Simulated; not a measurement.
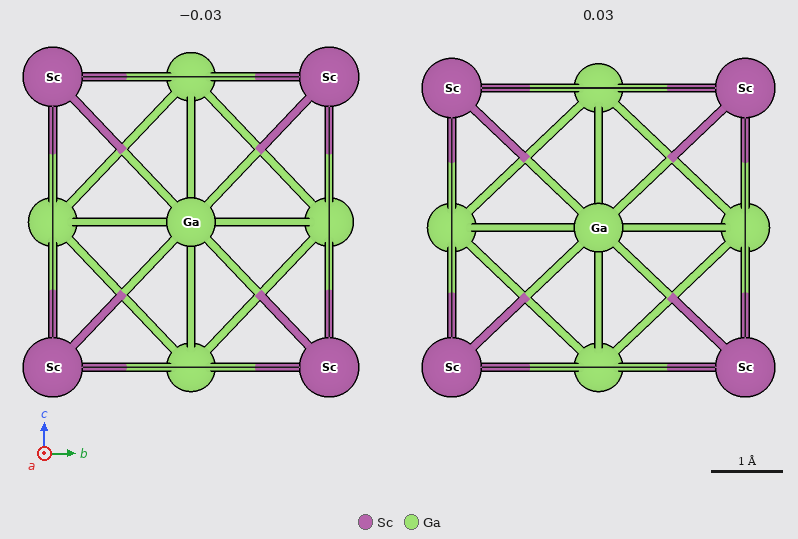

A crystal of ScGa3 (set up in Pm-3m), under biaxial strain in the a–b plane (c relaxed, atoms fixed by symmetry), with energies (extrapolated to zero smearing) counted from the relaxed crystal, which is the row at zero. The picture shows the first and the last member. Style: ball-and-stick. Shown: the cell of the calculation, along the a axis.

Computed with an electronic-structure code: DFT PBEsol, scalar-relativistic, plane waves, PAW. Set-up: plane-wave cutoff 420 eV; k-point mesh 14 × 14 × 14; occupations gaussian; smearing width 0.1 eV; no spin polarisation; force threshold 0.008 eV/Å.

```
strain  energy (meV/atom)  a (Å)  c (Å)
 −0.03              17.07  3.927  4.128
 −0.02                  ?      ?      ?
 −0.01               1.62  4.008  4.069
   0.0               0.00  4.049  4.049
  0.01               1.99  4.089  4.020
  0.02               7.15  4.130  3.995
  0.03              15.03  4.170  3.968
```

Fill in the missing row.

Answer. A parabola through three neighbouring rows (−0.03, −0.01, 0.0) gives, with Lagrange weights, (0.3333)(17.07) + (1.0000)(1.62) + (−0.3333)(0.00) = 7.31 meV/atom. The calculation gives 7.22 meV/atom (a = 3.968 Å, c = 4.097 Å). The estimate is 0.09 meV/atom too high. From the first member to the last: Ga–Sc 2.777 → 2.949 Å, Ga–Ga 2.777 → 2.949 Å, Ga–Sc 2.849 → 2.878 Å.

The whole series:

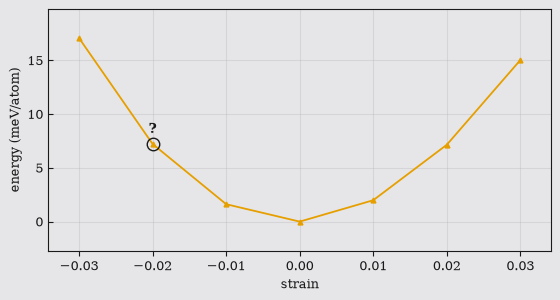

Whether another phase lies lower wasn't checked.

Wall times with 4 atoms in the input, where recorded: PBEsol single point, 13 s; PBEsol cell relaxation (6 runs), 95 s to 2.3 min each. They ran on one thread of Arm Neoverse V1. Launch command: `dft run input.yaml --threads 1 --pin off --max-ram 2560MiB --backend cpu --events-out ev --progress --plain --runs-dir out`. Each time covers all that its run computed. The hosts were shared, so the times are rough. The program was a development build.
